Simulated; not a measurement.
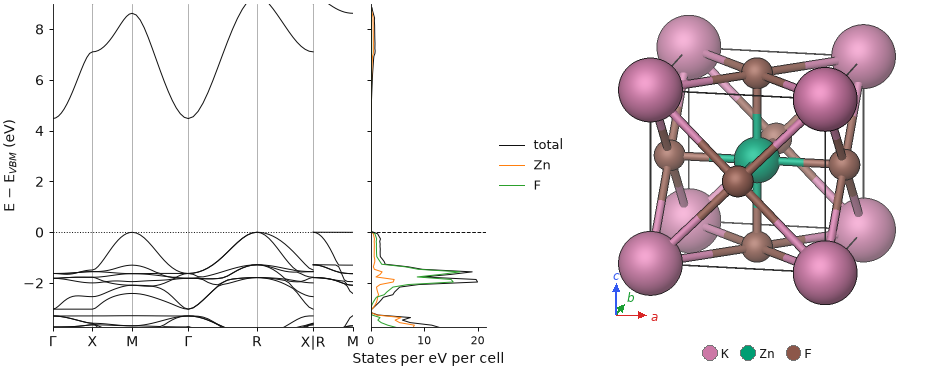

Band structure and density of states, beside the structure. Energies are counted from the top of the valence band. The partial curves are projected on Löwdin-orthogonalised atomic shells.

System: KZnF3, space group Pm-3m, 5 atoms in the cell.

```xyz
5
Lattice="4.1276 0.0000 0.0000 0.0000 4.1276 0.0000 0.0000 0.0000 4.1276" Properties=species:S:1:pos:R:3 pbc="T T T"
K     0.0000    0.0000    0.0000
Zn    2.0638    2.0638    2.0638
F     2.0638    2.0638    0.0000
F     0.0000    2.0638    2.0638
F     2.0638    0.0000    2.0638
```

Level of theory: DFT r2SCAN, scalar-relativistic, plane waves, PAW, no spin polarisation, 6×6×6 k mesh, 500 eV cutoff, Gaussian smearing of 0.02 eV.

Question: What does the band structure say about the gap?

Answer: The material is gapped. The gap along this path is 4.48 eV and indirect, from the valence-band top at R to the conduction-band bottom at Γ; the smallest direct gap is 6.10 eV, at Γ.

Question: What are the direct gaps at Γ, X and M?

Answer: The direct gaps are 6.10 eV at Γ, 8.59 eV at X and 8.63 eV at M.

Run time: the r2SCAN single point behind this (5 atoms in its input) took 40 s on one thread of Arm Neoverse V2. The command was `dft run input.yaml --threads 1 --pin off --max-ram 2560MiB --backend cpu --events-out ev --progress --plain --runs-dir out`. The host was shared with other jobs. The program was a development build.
